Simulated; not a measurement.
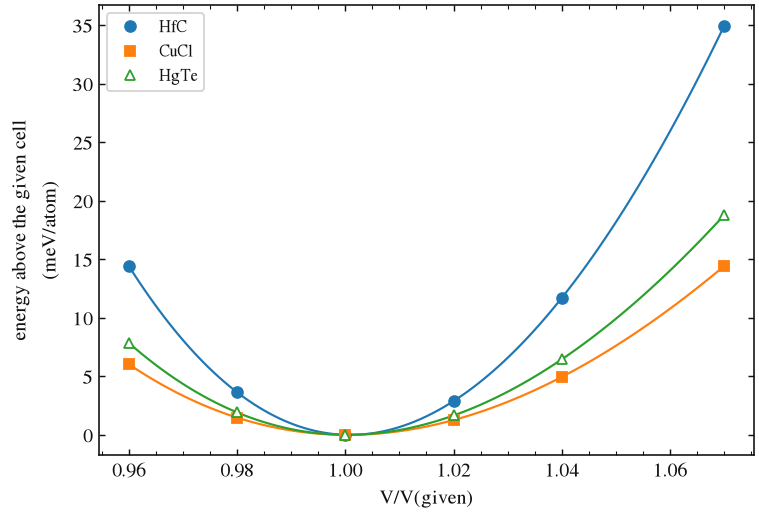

Plotted: energy above the given cell against V/V(given), with one curve for each compound, for CuCl, HfC and HgTe (all in space group F-43m (No. 216)).

Computed with an electronic-structure code: plane-wave density functional theory, PAW datasets, Gaussian smearing 0.05 eV: equation of state, the given cell scaled in volume with shape and atoms relaxed at each volume (as far as symmetry leaves them free); third-order Birch-Murnaghan fit. Level: r2SCAN, no spin polarisation.

- PAW set: soft_2
- wave cutoff: 500 eV
- symmetry use: detected

Settings that differ: HfC: k mesh 12×12×12; CuCl: k mesh 12×12×12; HgTe: k mesh 10×10×10; V(given) differs: HfC 15.86 Å³/atom, CuCl 19.21 Å³/atom, HgTe 35.48 Å³/atom.

Q: Order the curves by fitted bulk modulus, smallest first.

A: HgTe 40, CuCl 57, HfC 164 GPa.

Cost: 18 of the runs behind this (r2SCAN single point; inputs of 2 atoms) took 1.3 to 40 s of wall time each (median 7 s), on 2 to 4 threads of various Arm Neoverse and Intel Xeon processors. The hosts were shared with other jobs. The program was a development build.
